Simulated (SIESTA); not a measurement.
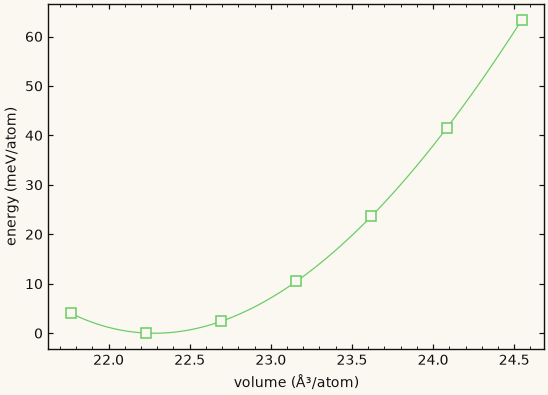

The figure shows the energy against volume for HfS₂, space group P-3m1 (No. 164).

Cell as given: a = 3.640 Å, b = 3.640 Å, c = 6.056 Å, α = 90.00°, β = 90.00°, γ = 120.00°; 3 atoms.

How it was computed, with SIESTA 5.4.2: DFT in numerical atomic orbitals with pseudopotentials, no spin polarisation; energies at scaled volumes of the given cell, shape and fractions fixed, counted from the fit's minimum, third-order Birch-Murnaghan fit. Level: LDA.

- k mesh: 8×8×5
- occupations: Fermi–Dirac
- smearing width: 0.05 eV
- potentials: PseudoDojo 0.4 standard, converted to PSML, two zetas on semicore shells
- program settings: basis DZP, mesh cutoff 800 Ry

This calculation gives: equilibrium volume 22.28 Å³/atom and bulk modulus 104 GPa.

Now S is replaced by Te on all its sites, which gives HfTe₂ in the same structure. What happens?

The equilibrium volume rises from 22.28 to 30.43 Å³/atom (+37 %) and the bulk modulus falls from 104 to 71 GPa (−32 %).

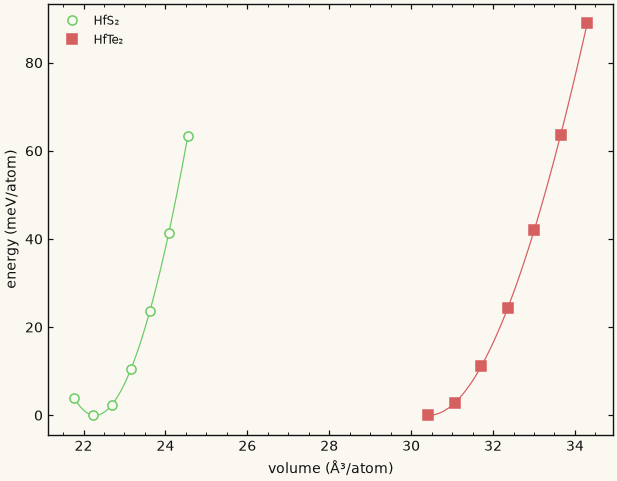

The two results together.

For HfS₂, limits of the calculation: mulliken charges of long orbitals; short basis over semicore shells; the atomic fractions, and in a volume scan the shape, are frozen while scaling, which makes layered, chain and framework solids too stiff.

For HfTe₂, limits of the calculation: the fit and the printed pressures may not fully agree, or the minimum may lie near the end of the range; mulliken charges of long orbitals; short basis over semicore shells; the atomic fractions, and in a volume scan the shape, are frozen while scaling, which makes layered, chain and framework solids too stiff.

V0 and the bulk modulus come from third-order Birch–Murnaghan fits.

Of two timed runs behind this (LDA equation of state; inputs of 3 atoms), the shorter took 5.3 min of wall time and the longer 10 min, on one thread of Intel Xeon Platinum 8259CL (Skylake/Cascade Lake) or Intel Xeon Platinum 8488C (Sapphire Rapids). The hosts were shared with other jobs, which can slow a run.
